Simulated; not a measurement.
**ErCuTe2: single-point calculation (part 3 of 3)**

The same run, continued: ErCuTe2 (P-3m1, 4 atoms in the cell); DFT r2SCAN+U, scalar-relativistic, plane waves, PAW, Ueff = 1 eV on Er atom 2 f; cutoff 500 eV, 5×5×3 k-mesh, Gaussian smearing of 0.05 eV, collinear spins. The structure derives from a Materials Project entry. The run did not end well. It belongs to a series of runs on one base structure; here: random orbitals: random, fewer filling.

Geometry of the input (Å; fractional positions):
```
4.2230  0.0000  0.0000
-2.1115  3.6573  0.0000
0.0000  0.0000  6.6648
Cu 0.0000  0.0000  0.5000
Er 0.0000  0.0000  0.0000
Te 0.3333  0.6667  0.2755
Te 0.6667  0.3333  0.7245
```

### Output, continued
```
SCF iter  52: F=-32724.625640 eV  HF=-32724.625539 eV  |F-HF|=1.01e-4  |Δ(HF+E_count)|=   3.25e-4  Δρ=1.00e-4 (↑6.45e-5 ↓1.00e-4)  dr2=9.78e-6  dr2_τ=1.20e-7  dr2_m=1.09e-6  M=2.955 μB ∫|m|=2.988 μB  β_m=1.20  ethr=1.21e-8  ⟨swp⟩=3.0  Hψ=7936  notcnv=0  defer=160  κ⁻¹=7.2e-6(r=8)
SCF iter  53: F=-32724.625370 eV  HF=-32724.625339 eV  |F-HF|=3.12e-5  |Δ(HF+E_count)|=   2.00e-4  Δρ=2.15e-4 (↑6.00e-5 ↓2.15e-4)  dr2=5.15e-5  dr2_τ=1.17e-7  dr2_m=1.04e-5  M=2.953 μB ∫|m|=2.986 μB  β_m=1.20  ethr=1.21e-8  ⟨swp⟩=3.0  Hψ=6806  notcnv=0  defer=160  κ⁻¹=1.2e-5(r=8)
SCF iter  54: F=-32724.625384 eV  HF=-32724.625361 eV  |F-HF|=2.29e-5  |Δ(HF+E_count)|=   2.18e-5  Δρ=2.02e-4 (↑5.00e-5 ↓2.02e-4)  dr2=4.73e-5  dr2_τ=6.87e-8  dr2_m=8.38e-6  M=2.953 μB ∫|m|=2.986 μB  β_m=1.20  ethr=1.21e-8  ⟨swp⟩=2.5  Hψ=5684  notcnv=0  defer=160  κ⁻¹=1.1e-5(r=8)
SCF iter  55: F=-32724.625469 eV  HF=-32724.625401 eV  |F-HF|=6.78e-5  |Δ(HF+E_count)|=   4.03e-5  Δρ=6.59e-5 (↑3.18e-5 ↓6.59e-5)  dr2=4.08e-6  dr2_τ=3.14e-8  dr2_m=4.33e-7  M=2.954 μB ∫|m|=2.987 μB  β_m=1.20  ethr=1.21e-8  ⟨swp⟩=2.0  Hψ=4581  notcnv=0  defer=160  κ⁻¹=1.8e-4(r=8)
SCF iter  56: F=-32724.625508 eV  HF=-32724.625437 eV  |F-HF|=7.11e-5  |Δ(HF+E_count)|=   3.62e-5  Δρ=4.38e-5 (↑2.92e-5 ↓4.38e-5)  dr2=1.51e-6  dr2_τ=2.38e-8  dr2_m=7.34e-8  M=2.955 μB ∫|m|=2.987 μB  β_m=1.20  ethr=5.59e-9  ⟨swp⟩=2.0  Hψ=4303  notcnv=0  defer=160  κ⁻¹=5.8e-5(r=8)
SCF iter  57: F=-32724.625546 eV  HF=-32724.625478 eV  |F-HF|=6.78e-5  |Δ(HF+E_count)|=   4.06e-5  Δρ=8.23e-5 (↑3.00e-5 ↓8.23e-5)  dr2=6.41e-6  dr2_τ=2.65e-8  dr2_m=1.14e-6  M=2.954 μB ∫|m|=2.987 μB  β_m=1.20  ethr=2.07e-9  ⟨swp⟩=2.5  Hψ=5977  notcnv=0  defer=160  κ⁻¹=2.8e-5(r=8)
SCF iter  58: F=-32724.625532 eV  HF=-32724.625460 eV  |F-HF|=7.16e-5  |Δ(HF+E_count)|=   1.77e-5  Δρ=4.48e-5 (↑2.69e-5 ↓4.48e-5)  dr2=1.10e-6  dr2_τ=2.37e-8  dr2_m=1.05e-7  M=2.955 μB ∫|m|=2.988 μB  β_m=1.20  ethr=2.07e-9  ⟨swp⟩=2.0  Hψ=4938  notcnv=0  defer=160  κ⁻¹=4.1e-5(r=8)
SCF iter  59: F=-32724.625412 eV  HF=-32724.625350 eV  |F-HF|=6.18e-5  |Δ(HF+E_count)|=   1.10e-4  Δρ=5.25e-5 (↑3.11e-5 ↓5.25e-5)  dr2=1.98e-6  dr2_τ=2.74e-8  dr2_m=2.21e-7  M=2.955 μB ∫|m|=2.987 μB  β_m=1.20  ethr=1.50e-9  ⟨swp⟩=2.5  Hψ=6219  notcnv=0  defer=160  κ⁻¹=1.6e-5(r=8)
SCF iter  60: F=-32724.625341 eV  HF=-32724.625284 eV  |F-HF|=5.69e-5  |Δ(HF+E_count)|=   6.61e-5  Δρ=4.08e-5 (↑2.87e-5 ↓4.08e-5)  dr2=9.17e-7  dr2_τ=2.34e-8  dr2_m=5.84e-8  M=2.955 μB ∫|m|=2.988 μB  β_m=1.20  ethr=1.50e-9  ⟨swp⟩=2.5  Hψ=5751  notcnv=0  defer=160  κ⁻¹=3.2e-5(r=8)
SCF iter  61: F=-32724.625211 eV  HF=-32724.625163 eV  |F-HF|=4.83e-5  |Δ(HF+E_count)|=   1.21e-4  Δρ=3.94e-5 (↑2.48e-5 ↓3.94e-5)  dr2=1.07e-6  dr2_τ=1.46e-8  dr2_m=1.04e-7  M=2.955 μB ∫|m|=2.988 μB  β_m=1.20  ethr=1.26e-9  ⟨swp⟩=3.1  Hψ=7053  notcnv=0  defer=160  κ⁻¹=1.8e-4(r=8)
SCF iter  62: F=-32724.625218 eV  HF=-32724.625174 eV  |F-HF|=4.46e-5  |Δ(HF+E_count)|=   1.08e-5  Δρ=6.17e-5 (↑2.52e-5 ↓6.17e-5)  dr2=3.57e-6  dr2_τ=1.38e-8  dr2_m=6.28e-7  M=2.954 μB ∫|m|=2.987 μB  β_m=1.20  ethr=1.26e-9  ⟨swp⟩=2.5  Hψ=5745  notcnv=0  defer=160  κ⁻¹=2.0e-4(r=8)
SCF iter  63: F=-32724.625282 eV  HF=-32724.625238 eV  |F-HF|=4.40e-5  |Δ(HF+E_count)|=   6.42e-5  Δρ=5.55e-5 (↑2.23e-5 ↓5.55e-5)  dr2=2.99e-6  dr2_τ=1.13e-8  dr2_m=4.78e-7  M=2.954 μB ∫|m|=2.987 μB  β_m=1.20  ethr=1.26e-9  ⟨swp⟩=2.5  Hψ=5788  notcnv=0  defer=160  κ⁻¹=3.7e-4(r=8)
SCF iter  64: F=-32724.625339 eV  HF=-32724.625293 eV  |F-HF|=4.62e-5  |Δ(HF+E_count)|=   5.54e-5  Δρ=3.41e-5 (↑2.04e-5 ↓3.41e-5)  dr2=4.97e-7  dr2_τ=9.88e-9  dr2_m=5.81e-8  M=2.954 μB ∫|m|=2.987 μB  β_m=1.20  ethr=1.26e-9  ⟨swp⟩=2.5  Hψ=5738  notcnv=0  defer=160  κ⁻¹=2.4e-4(r=8)
SCF iter  65: F=-32724.625431 eV  HF=-32724.625385 eV  |F-HF|=4.62e-5  |Δ(HF+E_count)|=   9.14e-5  Δρ=3.25e-5 (↑2.03e-5 ↓3.25e-5)  dr2=3.52e-7  dr2_τ=9.78e-9  dr2_m=4.04e-8  M=2.955 μB ∫|m|=2.988 μB  β_m=1.20  ethr=6.81e-10  ⟨swp⟩=2.6  Hψ=6230  notcnv=0  defer=160  κ⁻¹=2.6e-4(r=8)
SCF iter  66: F=-32724.625574 eV  HF=-32724.625528 eV  |F-HF|=4.60e-5  |Δ(HF+E_count)|=   1.43e-4  Δρ=3.34e-5 (↑2.04e-5 ↓3.34e-5)  dr2=4.45e-7  dr2_τ=9.98e-9  dr2_m=5.18e-8  M=2.955 μB ∫|m|=2.988 μB  β_m=1.20  ethr=4.82e-10  ⟨swp⟩=3.5  Hψ=7231  notcnv=0  defer=160  κ⁻¹=1.0e-4(r=8)
SCF iter  67: F=-32724.625709 eV  HF=-32724.625663 eV  |F-HF|=4.59e-5  |Δ(HF+E_count)|=   1.35e-4  Δρ=3.31e-5 (↑2.02e-5 ↓3.31e-5)  dr2=4.14e-7  dr2_τ=9.75e-9  dr2_m=5.07e-8  M=2.955 μB ∫|m|=2.988 μB  β_m=1.20  ethr=4.82e-10  ⟨swp⟩=3.4  Hψ=7171  notcnv=0  defer=160  κ⁻¹=8.4e-5(r=8)
SCF iter  68: F=-32724.625818 eV  HF=-32724.625772 eV  |F-HF|=4.58e-5  |Δ(HF+E_count)|=   1.09e-4  Δρ=3.22e-5 (↑2.02e-5 ↓3.22e-5)  dr2=3.33e-7  dr2_τ=9.76e-9  dr2_m=3.61e-8  M=2.955 μB ∫|m|=2.988 μB  β_m=1.20  ethr=4.82e-10  ⟨swp⟩=3.3  Hψ=6803  notcnv=0  defer=160  κ⁻¹=8.0e-5(r=8)
SCF iter  69: F=-32724.626004 eV  HF=-32724.625959 eV  |F-HF|=4.53e-5  |Δ(HF+E_count)|=   1.86e-4  Δρ=3.64e-5 (↑2.01e-5 ↓3.64e-5)  dr2=6.99e-7  dr2_τ=9.74e-9  dr2_m=1.02e-7  M=2.955 μB ∫|m|=2.988 μB  β_m=1.20  ethr=4.57e-10  ⟨swp⟩=3.6  Hψ=7373  notcnv=0  defer=160  κ⁻¹=1.1e-4(r=8)
SCF iter  70: F=-32724.626325 eV  HF=-32724.626280 eV  |F-HF|=4.53e-5  |Δ(HF+E_count)|=   3.21e-4  Δρ=3.26e-5 (↑2.02e-5 ↓3.26e-5)  dr2=4.01e-7  dr2_τ=9.74e-9  dr2_m=4.47e-8  M=2.956 μB ∫|m|=2.988 μB  β_m=1.20  ethr=4.57e-10  ⟨swp⟩=3.7  Hψ=8288  notcnv=0  defer=160  κ⁻¹=2.6e-4(r=8)
SCF iter  71: F=-32724.626414 eV  HF=-32724.626369 eV  |F-HF|=4.53e-5  |Δ(HF+E_count)|=   8.90e-5  Δρ=3.31e-5 (↑2.01e-5 ↓3.31e-5)  dr2=4.01e-7  dr2_τ=9.81e-9  dr2_m=4.97e-8  M=2.956 μB ∫|m|=2.988 μB  β_m=1.20  ethr=4.57e-10  ⟨swp⟩=3.2  Hψ=6480  notcnv=0  defer=160  κ⁻¹=1.8e-4(r=8)
SCF iter  72: F=-32724.626467 eV  HF=-32724.626421 eV  |F-HF|=4.53e-5  |Δ(HF+E_count)|=   5.24e-5  Δρ=3.22e-5 (↑2.01e-5 ↓3.22e-5)  dr2=3.54e-7  dr2_τ=9.76e-9  dr2_m=3.77e-8  M=2.956 μB ∫|m|=2.988 μB  β_m=1.20  ethr=4.57e-10  ⟨swp⟩=2.5  Hψ=5771  notcnv=0  defer=160  κ⁻¹=2.7e-4(r=8)
SCF iter  73: F=-32724.626528 eV  HF=-32724.626482 eV  |F-HF|=4.52e-5  |Δ(HF+E_count)|=   6.09e-5  Δρ=3.23e-5 (↑2.01e-5 ↓3.23e-5)  dr2=3.55e-7  dr2_τ=9.78e-9  dr2_m=3.74e-8  M=2.956 μB ∫|m|=2.988 μB  β_m=1.20  ethr=4.57e-10  ⟨swp⟩=2.5  Hψ=5886  notcnv=0  defer=160  κ⁻¹=6.4e-5(r=8)
```

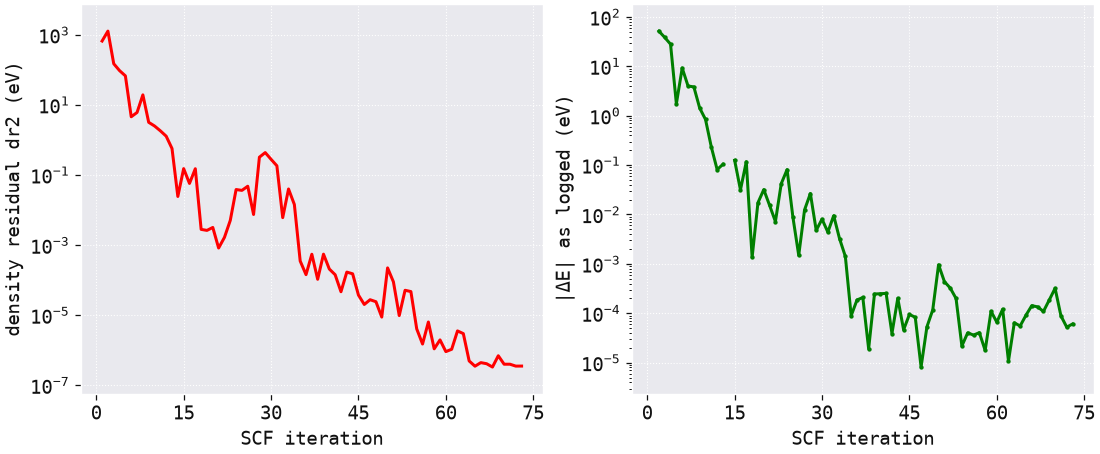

**Figure 1.** Convergence of the self-consistent field: density residual dr2 and size of the energy change against the SCF iteration. The run ended after 73 iterations.

### Outcome

| quantity | value |
| --- | --- |
| outcome | stopped at the time limit |
| space group (tolerance 0.01 Å) | P-3m1 (164) |
| wall time | 4.2 min (CPU time 16 min) |
| peak memory | 1 GiB |

### Diagnosis

The run was cut off by its time limit, so the output is incomplete. The program warns: the occupation matrices lower the symmetry.

Hardware used: 4 threads of Arm Neoverse N1. The host was shared, and the program was a development build.
